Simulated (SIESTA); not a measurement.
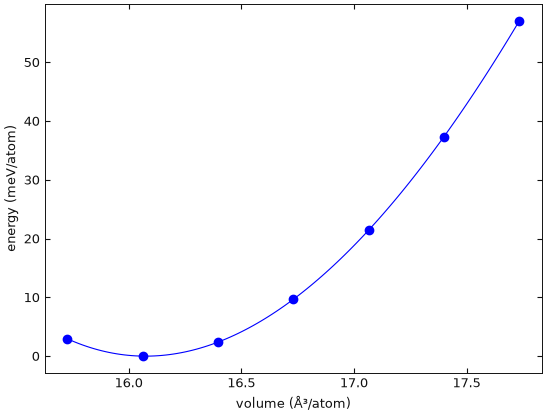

The plot gives the computed energy against volume for Ti, space group Fm-3m (No. 225).

The given structure:
```yaml
crystal:
  lattice:
    - [0.00000, 2.03000, 2.03000]
    - [2.03000, 0.00000, 2.03000]
    - [2.03000, 2.03000, 0.00000]
  atoms:
    - { symbol: Ti, position: [0.00000, 0.00000, 0.00000] }
```

Method: DFT in numerical atomic orbitals with pseudopotentials, no spin polarisation; energies at scaled volumes of the given cell, shape and fractions fixed, counted from the fit's minimum, third-order Birch-Murnaghan fit (SIESTA 5.4.2). Level: LDA.

k mesh 11×11×11; occupations Fermi–Dirac; smearing width 0.05 eV; potentials PseudoDojo 0.4 standard, converted to PSML, two zetas on semicore shells; program settings basis DZP, mesh cutoff 800 Ry.

From this curve and the settings, what does the calculation give for the pressure at the same points?

The pressure falls from 2.79 GPa at volume 15.73 Å³/atom to −10.27 GPa at 17.73 Å³/atom, and changes sign near 16.08 Å³/atom.

| volume (Å³/atom) | pressure (GPa) |
| --- | --- |
| 15.73 | 2.79 |
| 16.06 | 0.12 |
| 16.40 | −2.37 |
| 16.73 | −4.56 |
| 17.07 | −6.66 |
| 17.40 | −8.54 |
| 17.73 | −10.27 |

Caveats: mulliken charges mean little with such far-reaching orbitals.

Timing: a run of the LDA equation of state behind this needed 4.2 min of wall time on one thread of Arm Neoverse V1. The host was shared with other jobs, which can slow a run.
